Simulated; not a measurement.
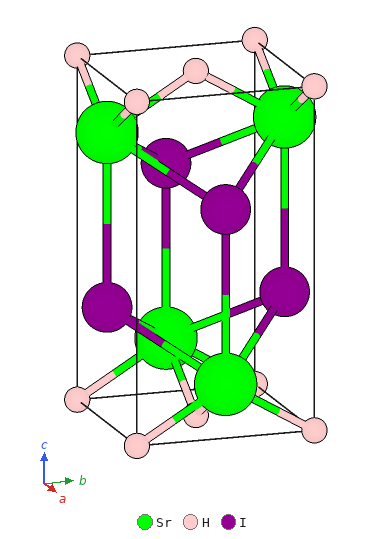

Shown here is a ball-and-stick view of the crystal, taken slightly off an axis. The lines enclose the conventional unit cell; boundary atoms appear with their images.

Unit-cell dimensions: a = 4.296 Å, b = 4.296 Å, c = 8.173 Å, α = 90.00°, β = 90.00°, γ = 90.00°.

Sticks mark H–Sr up to 3.04 Å, I–Sr up to 4.25 Å (cut-off distances).

**Work out the formula from the picture.**

SrHI. The cell holds 2 Sr, 2 H, 2 I, counting shared atoms by their share.

**Identify the space group.**

P4/nmm (No. 129), with Sr on 2c, H on 2a and I on 2c.

**Which known structure type is this?**

PbFCl type.

It goes back to a structure as deposited in the Crystallography Open Database. Earlier steps of the study may have refined or changed the cell and positions. The program was used for an electronic-structure calculation on it.

Run time: the run behind this (6 atoms in its input, 3 SCF iterations) took 55 s of wall time on one thread (processor not recorded). The program was a development build.
